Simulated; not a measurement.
## Run report: B25N23 (charge −2), geometry relaxation (part 1 of 2)

- system: B25N23 (defect cell, 48 atoms in the cell, total charge −2)
- method: DFT, PBE, plane waves, PAW, no spin polarisation

The structure derives from a Materials Project entry. Some settings of this run were made unusual or wrong on purpose.

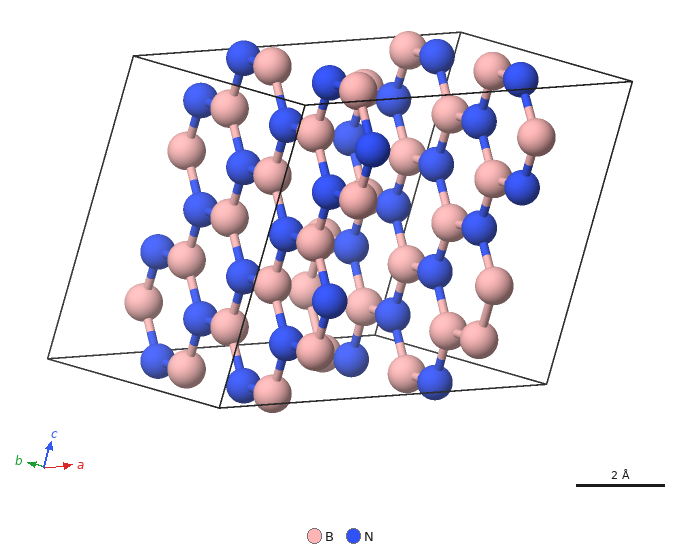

The starting structure (ball-and-stick view of the cell of the calculation, seen slightly off an axis). Near neighbours in the crystal (not all of them lie inside the picture): B has 3 N at 1.42 to 1.46 Å; B has 1 B at 1.55 Å and 2 N at 1.45 Å; B has 3 B at 1.55 Å; N has 3 B at 1.42 to 1.46 Å.

**Outcome**

- outcome: converged
- electrons treated: 192
- free energy: −12770.3662 eV
- Fermi energy: 6.298 eV
- gap on the k-point mesh: 0.28 eV
- final volume: 547.20 Å³
- largest force (length of the vector) at the end: 0.005 eV/Å
- hardware: 4 threads of Intel Xeon (Granite Rapids), 12 GiB of memory available, shared host
- wall time: 7.9 s (CPU time 25 s)
- peak memory: 0.66 GiB

**What went wrong**

A setting was made wrong on purpose: one k-point for a small cell (`kpoints.mp_grid.grid`). One point cannot sample the zone of a small cell. The run converged all the same; its numbers are those of the faulty input and shouldn't be used.

**The input**
```yaml
crystal:
  lattice:
    - [0.0, 0.0, 8.3431635353]
    - [7.5365434309, -4.3512253786, 0.0]
    - [0.0, 8.7024507571, 0.0]
  atoms:
    - { symbol: B, position: [0.25, 0.0, 0.1666666667] }
    - { symbol: B, position: [0.25, 0.5000956883, 0.1666666667] }
    - { symbol: B, position: [0.25, 0.3330430566, 0.3331127509] }
    - { symbol: B, position: [0.25, 0.1664460842, 0.4997097233] }
    - { symbol: B, position: [0.25, 0.0, 0.666762355] }
    - { symbol: B, position: [0.25, 0.8335539158, 0.3332636391] }
    - { symbol: B, position: [0.25, 0.6666666667, 0.5] }
    - { symbol: B, position: [0.25, 0.4999043117, 0.6665709783] }
    - { symbol: B, position: [0.25, 0.3333333333, 0.8333333333] }
    - { symbol: B, position: [0.25, 0.1665969724, 0.0002205824] }
    - { symbol: B, position: [0.25, 0.8334030276, 0.83362361] }
    - { symbol: B, position: [0.25, 0.6669569434, 6.96943e-05] }
    - { symbol: B, position: [0.75, 0.1780543946, 0.1666666667] }
    - { symbol: B, position: [0.75, 0.6681935763, 0.1666666667] }
    - { symbol: B, position: [0.75, 0.5037454472, 0.3339955208] }
    - { symbol: B, position: [0.75, 0.3318064237, 0.4984730903] }
    - { symbol: B, position: [0.75, 0.1673288541, 0.6704121138] }
    - { symbol: B, position: [0.75, 0.0, 0.3447210612] }
    - { symbol: B, position: [0.75, 0.8326711459, 0.5030832597] }
    - { symbol: B, position: [0.75, 0.663583407, 0.6629212195] }
    - { symbol: B, position: [0.75, 0.4962545528, 0.8302500736] }
    - { symbol: B, position: [0.75, 0.336416593, -0.0006621875] }
    - { symbol: B, position: [0.75, 0.0, 0.834860243] }
    - { symbol: B, position: [0.75, 0.8219456054, 0.9886122721] }
    - { symbol: B, position: [0.75, 0.0, 0.1666666667] }
    - { symbol: "N", position: [0.75, 0.5022134141, 0.1666666667] }
    - { symbol: "N", position: [0.75, 0.3413109022, 0.3357751318] }
    - { symbol: "N", position: [0.75, 0.1691084652, 0.5079775688] }
    - { symbol: "N", position: [0.75, 0.0, 0.6688800807] }
    - { symbol: "N", position: [0.75, 0.8308915348, 0.3388691037] }
    - { symbol: "N", position: [0.75, 0.6666666667, 0.5] }
    - { symbol: "N", position: [0.75, 0.4977865859, 0.6644532526] }
    - { symbol: "N", position: [0.75, 0.3333333333, 0.8333333333] }
    - { symbol: "N", position: [0.75, 0.172202437, -0.0024417985] }
    - { symbol: "N", position: [0.75, 0.827797563, 0.8253557645] }
    - { symbol: "N", position: [0.75, 0.6586890978, -0.0055357703] }
    - { symbol: "N", position: [0.25, 0.1667030332, 0.1666666667] }
    - { symbol: "N", position: [0.25, 0.6666880215, 0.1666666667] }
    - { symbol: "N", position: [0.25, 0.5000043764, 0.3333254968] }
    - { symbol: "N", position: [0.25, 0.3333119785, 0.4999786452] }
    - { symbol: "N", position: [0.25, 0.1666588301, 0.6666710431] }
    - { symbol: "N", position: [0.25, 0.0, 0.3333696998] }
    - { symbol: "N", position: [0.25, 0.8333411699, 0.500012213] }
    - { symbol: "N", position: [0.25, 0.6666544537, 0.6666622902] }
    - { symbol: "N", position: [0.25, 0.4999956236, 0.8333211204] }
    - { symbol: "N", position: [0.25, 0.3333455463, 7.8365e-06] }
    - { symbol: "N", position: [0.25, 0.0, 0.8333546881] }
    - { symbol: "N", position: [0.25, 0.8332969668, 0.9999636335] }
  host:
    lattice:
      - [2.5121811436, 0.0, 0.0]
      - [-1.2560905718, 2.1756126893, 0.0]
      - [0.0, 0.0, 8.3431635353]
    atoms:
      - { symbol: B, position: [0.3333333333, 0.6666666667, 0.25] }
      - { symbol: B, position: [0.6666666667, 0.3333333333, 0.75] }
      - { symbol: "N", position: [0.3333333333, 0.6666666667, 0.75] }
      - { symbol: "N", position: [0.6666666667, 0.3333333333, 0.25] }
total_charge: -2
basis:
  ecutwfc: 420
  xc_grid: 2
kpoints:
  mp_grid: { grid: [1, 1, 1], shift: [0.0, 0.0, 0.0] }
hamiltonian:
  xc: pbe
scf:
  occupations: { method: gaussian, width: 0.01 }
  max_iter: 80
output:
  forces: true
  eigenvalues: true
relax:
  adjacent_minimum: "off"
  f_tol: 0.025
  max_steps: 45
```

Command:
```bash
dft run input.yaml --threads 4 --pin off --max-ram 10240MiB --backend cpu --events-out ev --progress --plain --runs-dir out
```

**Log**
```
The last accepted step is kept in [file] (removed where the run ends without a failure and the disk answers)
Engine: dft, x86_64-unknown-linux-gnu
Pseudopotentials: kind: paw
Pseudopotential: B, paw, valence charge 3, recommended cutoff 420 eV (normal), B.paw
Pseudopotential: N, paw, valence charge 5, recommended cutoff 420 eV (normal), N.paw
Functional definition: PBE
  parameter kappa = 0.804
  parameter beta = 0.06672455060314922
  exchange = pbe_x(kappa = kappa, mu = beta*pi^2/3)
  correlation = pbe_c(beta = beta)
Crystal: 48 atoms, lattice volume = 547.198 Å³
Basis set: ecut = 420 eV, 10701 PW (Γ), exchange–correlation on 120×120×120 points (8 copies of the dense FFT grid, shifted against one another)
Bands: 144, of which v1, the nominal top of the filled ones, is band 96 counted from 1 (95 counted from 0)
Symmetry: 12 space group operations
Space group: P-62m (ITA 189), of the structure as read, at distance tolerance 8.2e-5 Å
k-points: 1
Non-local potential: B, projectors of the file, l = 0: 2, l = 1: 2, l = 2: 1
Non-local potential: N, projectors of the file, l = 0: 2, l = 1: 2, l = 2: 1
PAW form: soft (Blöchl's): semilocal exchange-correlation on the pseudo side does not see the compensation charge
PAW one-centre angular grid: B, 110 points (default); XC on 64 Gauss nodes
PAW one-centre angular grid: N, 110 points (default); XC on 64 Gauss nodes
Initial density: superposition of atomic densities (neutral atoms scaled as one to the charged cell's electrons: chi_scale 0, normalization atom), corrected by the library's trained network
Initial wavefunctions: pseudopotential atomic-orbital guess
Functional: x = pbe(κ = 0.804, μ = 0.2195149727645171), c = pbe(β = 0.06672455060314922)
SCF iter   1: F=—  HF=-12773.034253 eV  |F-HF|=—  |Δ(HF+E_count)|=         —  Δρ=1.96e-2  dr2=7.91e0  ethr=1.77e-3  ⟨swp⟩=8.0  Hψ=786  notcnv=0  defer=10
preconditioner: auto → Resta (q_TF=auto, 2.291 Å⁻¹)  ε∞=3.2  [insulator: Δε(μ)=2.192 eV  Ē_g=14.961 eV  σ=0.010 eV  W_gap=1.00  n_scr=108 (ndim 8)  ℏωp=22.0 eV  f_vac=0.226  D(μ)=0.00/eV (n_scr^D=0)  ε∞_Penn≈3.2]
SCF iter   2: F=—  HF=-12770.813215 eV  |F-HF|=—  |Δ(HF+E_count)|=    2.22e0  Δρ=7.42e-3  dr2=1.52e0  ethr=1.77e-3  ⟨swp⟩=2.0  Hψ=200  notcnv=0  defer=42
SCF iter   3: F=—  HF=-12770.310955 eV  |F-HF|=—  |Δ(HF+E_count)|=   5.02e-1  Δρ=4.16e-3  dr2=1.68e-1  ethr=7.93e-4  ⟨swp⟩=2.0  Hψ=187  notcnv=0  defer=42
SCF iter   4: F=—  HF=-12770.278048 eV  |F-HF|=—  |Δ(HF+E_count)|=   3.29e-2  Δρ=2.06e-3  dr2=3.94e-2  ethr=8.74e-5  ⟨swp⟩=2.0  Hψ=244  notcnv=0  defer=42
SCF iter   5: F=—  HF=-12770.280126 eV  |F-HF|=—  |Δ(HF+E_count)|=   2.08e-3  Δρ=1.74e-3  dr2=5.37e-2  ethr=2.05e-5  ⟨swp⟩=2.0  Hψ=166  notcnv=0  defer=42
SCF iter   6: F=—  HF=-12770.285168 eV  |F-HF|=—  |Δ(HF+E_count)|=   5.04e-3  Δρ=1.46e-3  dr2=5.31e-2  ethr=2.05e-5  ⟨swp⟩=2.0  Hψ=128  notcnv=0  defer=42
SCF iter   7: F=—  HF=-12770.282833 eV  |F-HF|=—  |Δ(HF+E_count)|=   2.33e-3  Δρ=1.13e-3  dr2=3.51e-2  ethr=2.05e-5  ⟨swp⟩=1.0  Hψ=166  notcnv=0  defer=42
SCF iter   8: F=—  HF=-12770.279624 eV  |F-HF|=—  |Δ(HF+E_count)|=   3.21e-3  Δρ=5.89e-4  dr2=8.64e-3  ethr=1.83e-5  ⟨swp⟩=1.0  Hψ=102  notcnv=0  defer=42
SCF iter   9: F=—  HF=-12770.279559 eV  |F-HF|=—  |Δ(HF+E_count)|=   6.49e-5  Δρ=1.40e-4  dr2=4.90e-4  ethr=4.50e-6  ⟨swp⟩=2.0  Hψ=108  notcnv=0  defer=42
SCF iter  10: F=—  HF=-12770.279526 eV  |F-HF|=—  |Δ(HF+E_count)|=   3.30e-5  Δρ=3.13e-5  dr2=2.11e-5  ethr=2.55e-7  ⟨swp⟩=2.0  Hψ=103  notcnv=0  defer=42
SCF iter  11: F=-12770.279525 eV  HF=-12770.279526 eV  |F-HF|=6.78e-7  |Δ(HF+E_count)|=   4.74e-7  Δρ=9.48e-6  dr2=9.90e-7  ethr=8.14e-9  ⟨swp⟩=26.0  Hψ=1214  notcnv=0
SCF 1 converged in 11 iterations: F = -12770.279525 eV  dr2 = 9.90e-7
  greatest PAW one-centre occupation: 0.801 electrons in one spin orbital (limit 2), on the N atom at site 32 (counted from 0), in its partial waves of l = 0
relax step   1: F+E_penalty+E_count = -12770.27952506 eV  Δ(F+E_penalty+E_count) = +0.000e0 eV  max|allowed force component| = 1.293e0 eV/Å  Δτ_max = 0.0000 Å  (11 SCF iters, dr2 threshold 1.56e-5 eV, accepted)
Initial density: handed on by an earlier stage of this run
Initial wavefunctions: those handed on with the density
iter 1 solved again at ethr=4.29e-5 eV; its pass at ethr=3.10e-3 eV (dr2=8.23e-2 eV) is discarded
SCF iter   1: F=—  HF=-12770.362286 eV  |F-HF|=—  |Δ(HF+E_count)|=         —  Δρ=2.58e-3  dr2=8.00e-2  ethr=4.29e-5  ⟨swp⟩=2.0  Hψ=343  notcnv=0  defer=42
preconditioner: auto → Resta (q_TF=auto, 2.291 Å⁻¹)  ε∞=3.2  [insulator: Δε(μ)=0.333 eV  Ē_g=14.996 eV  σ=0.010 eV  W_gap=1.00  n_scr=108 (ndim 8)  ℏωp=22.0 eV  f_vac=0.212  D(μ)=0.00/eV (n_scr^D=0)  ε∞_Penn≈3.2]
SCF iter   2: F=—  HF=-12770.350723 eV  |F-HF|=—  |Δ(HF+E_count)|=   1.16e-2  Δρ=1.53e-3  dr2=3.68e-2  ethr=4.17e-5  ⟨swp⟩=2.0  Hψ=161  notcnv=0  defer=42
SCF iter   3: F=—  HF=-12770.347925 eV  |F-HF|=—  |Δ(HF+E_count)|=   2.80e-3  Δρ=7.60e-4  dr2=5.05e-3  ethr=1.92e-5  ⟨swp⟩=2.0  Hψ=168  notcnv=0  defer=42
SCF iter   4: F=—  HF=-12770.347146 eV  |F-HF|=—  |Δ(HF+E_count)|=   7.79e-4  Δρ=2.52e-4  dr2=2.18e-4  ethr=2.63e-6  ⟨swp⟩=2.0  Hψ=115  notcnv=0  defer=42
SCF iter   5: F=-12770.347115 eV  HF=-12770.347123 eV  |F-HF|=7.99e-6  |Δ(HF+E_count)|=   2.28e-5  Δρ=7.63e-5  dr2=2.62e-5  ethr=5.21e-8  ⟨swp⟩=12.0  Hψ=781  notcnv=0
SCF 2 converged in 5 iterations: F = -12770.347115 eV  dr2 = 2.62e-5
relax step   2: F+E_penalty+E_count = -12770.34711499 eV  Δ(F+E_penalty+E_count) = -6.759e-2 eV  max|allowed force component| = 5.745e-1 eV/Å  Δτ_max = 0.0151 Å  (5 SCF iters, dr2 threshold 1.00e-4 eV, accepted)
SCF iter   1: F=—  HF=-12770.373888 eV  |F-HF|=—  |Δ(HF+E_count)|=         —  Δρ=1.97e-3  dr2=4.18e-2  ethr=2.18e-4  ⟨swp⟩=2.0  Hψ=243  notcnv=0  defer=39
preconditioner: auto → Resta (q_TF=auto, 2.291 Å⁻¹)  ε∞=3.2  [insulator: Δε(μ)=0.336 eV  Ē_g=14.987 eV  σ=0.010 eV  W_gap=1.00  n_scr=108 (ndim 8)  ℏωp=22.0 eV  f_vac=0.212  D(μ)=0.00/eV (n_scr^D=0)  ε∞_Penn≈3.2]
SCF iter   2: F=—  HF=-12770.366541 eV  |F-HF|=—  |Δ(HF+E_count)|=   7.35e-3  Δρ=9.42e-4  dr2=1.01e-2  ethr=2.18e-5  ⟨swp⟩=2.0  Hψ=226  notcnv=0  defer=42
SCF iter   3: F=—  HF=-12770.366167 eV  |F-HF|=—  |Δ(HF+E_count)|=   3.74e-4  Δρ=4.77e-4  dr2=1.55e-3  ethr=5.25e-6  ⟨swp⟩=2.0  Hψ=135  notcnv=0  defer=42
SCF iter   4: F=—  HF=-12770.365902 eV  |F-HF|=—  |Δ(HF+E_count)|=   2.65e-4  Δρ=1.76e-4  dr2=1.27e-4  ethr=8.08e-7  ⟨swp⟩=2.0  Hψ=157  notcnv=0  defer=42
SCF iter   5: F=-12770.365883 eV  HF=-12770.365887 eV  |F-HF|=3.71e-6  |Δ(HF+E_count)|=   1.53e-5  Δρ=5.20e-5  dr2=1.38e-5  ethr=1.07e-8  ⟨swp⟩=13.0  Hψ=865  notcnv=0
SCF 3 converged in 5 iterations: F = -12770.365883 eV  dr2 = 1.38e-5
relax step   3: F+E_penalty+E_count = -12770.36588293 eV  Δ(F+E_penalty+E_count) = -1.877e-2 eV  max|allowed force component| = 5.809e-2 eV/Å  Δτ_max = 0.0106 Å  (5 SCF iters, dr2 threshold 2.06e-5 eV, accepted)
SCF iter   1: F=—  HF=-12770.365396 eV  |F-HF|=—  |Δ(HF+E_count)|=         —  Δρ=1.66e-4  dr2=6.71e-5  ethr=7.13e-6  ⟨swp⟩=2.0  Hψ=267  notcnv=0  defer=38
preconditioner: auto → Resta (q_TF=auto, 2.291 Å⁻¹)  ε∞=3.2  [insulator: Δε(μ)=0.277 eV  Ē_g=14.981 eV  σ=0.010 eV  W_gap=1.00  n_scr=108 (ndim 8)  ℏωp=22.0 eV  f_vac=0.212  D(μ)=0.00/eV (n_scr^D=0)  ε∞_Penn≈3.2]
SCF iter   2: F=—  HF=-12770.366156 eV  |F-HF|=—  |Δ(HF+E_count)|=   7.60e-4  Δρ=8.14e-5  dr2=1.58e-5  ethr=3.49e-8  ⟨swp⟩=2.0  Hψ=266  notcnv=0  defer=32
SCF iter   3: F=—  HF=-12770.366155 eV  |F-HF|=—  |Δ(HF+E_count)|=   1.31e-6  Δρ=1.79e-5  dr2=2.11e-6  ethr=8.22e-9  ⟨swp⟩=2.0  Hψ=196  notcnv=0  defer=32
SCF iter   4: F=—  HF=-12770.366155 eV  |F-HF|=—  |Δ(HF+E_count)|=   1.07e-7  Δρ=6.81e-6  dr2=6.18e-7  ethr=1.10e-9  ⟨swp⟩=2.0  Hψ=189  notcnv=0  defer=32
SCF iter   5: F=—  HF=-12770.366155 eV  |F-HF|=—  |Δ(HF+E_count)|=   1.56e-8  Δρ=3.02e-6  dr2=1.09e-7  ethr=3.22e-10  ⟨swp⟩=2.0  Hψ=122  notcnv=0  defer=32
SCF iter   6: F=-12770.366155 eV  HF=-12770.366155 eV  |F-HF|=4.13e-9  |Δ(HF+E_count)|=   2.54e-8  Δρ=1.19e-6  dr2=1.04e-8  ethr=5.21e-11  ⟨swp⟩=11.0  Hψ=637  notcnv=0
SCF 4 converged in 6 iterations: F = -12770.366155 eV  dr2 = 1.04e-8
relax step   4: F+E_penalty+E_count = -12770.36615473 eV  Δ(F+E_penalty+E_count) = -2.718e-4 eV  max|allowed force component| = 4.524e-3 eV/Å  Δτ_max = 0.0021 Å  (6 SCF iters, accepted)
```

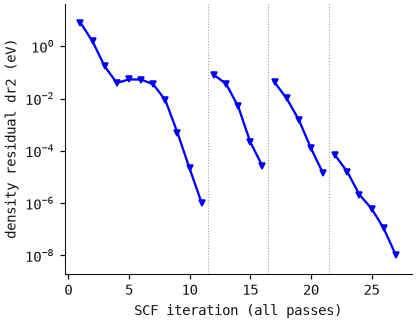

Convergence of the self-consistent field: density residual dr2 against the SCF iteration. The dotted lines part the SCF passes of the relaxation: geometry steps, rejected trials and re-solves on a re-selected basis. The passes take 11, 5, 5 and 6 iterations.

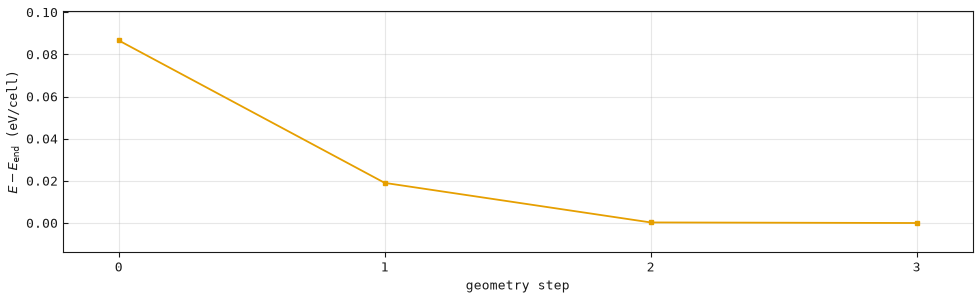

Progress of the relaxation, step by step (the first geometry is step 0 here and step 1 in the log).

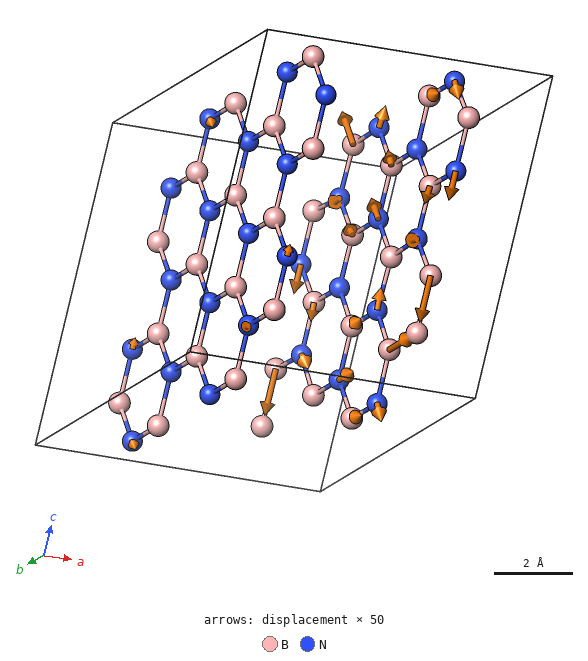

The starting structure with the displacements as orange arrows, magnified 50 times (ball-and-stick view of the cell of the calculation, seen at an oblique angle). The largest moves, 0.026 Å, are those of B13, B18 and B24. By element the largest moves are B 0.026 Å, N 0.016 Å. The cell doesn't change. Among the contacts that change: B13–B25 1.550 → 1.524 Å, B13–N27 1.447 → 1.467 Å, B14–N26 1.444 → 1.456 Å, B14–N30 1.459 → 1.449 Å. Over 3 geometry steps the energy falls by 86.6 meV per cell of the calculation. Largest force component: 1.3 eV/Å at the start, 0.0045 eV/Å at the end. (Atoms are counted from 1 in the order of the input.)

```
SCF converged after 6 iterations
Free energy (F): -12770.366155 eV
Harris-Foulkes:  -12770.366155 eV  (|F-HF|=4.13e-9)
Internal energy: -12770.366155 eV  (E = F + TS)
E sigma→0 (E₀):  -12770.366155 eV
Fermi energy:    6.297791 eV
--- Per-component energies (eV) ---
  E_band       = -819.300182
  E_kinetic    = 4357.552916
  E_local      = -11312.478359  (includes V_loc(G=0)·N_el)
  E_nonlocal   = 1361.347669
  E_hartree    = 4019.574471
  E_xc         = -2203.774793
  E_vxc        = -2731.116138  (∫ρ·V_xc dr)
  E_paw        = -4916.937452  (= ΣΔE_a)
  E_vpaw       = -533.759491  (= ΣTr[D̂ρ^β])
  E_aug_tail   = 0.002258  (compensation charges beyond the density's cutoff)
  E_ewald      = -4075.652866
  E_smearing   = -0.000000  (= −TS)
  E_closure    = 0.000000  (closes the sum)
  E_deformation_potential = -21.626334  (in the stress; not in F)
  Σ components = -12770.366155   (vs F -12770.366155, Δ=0.00e0)
```
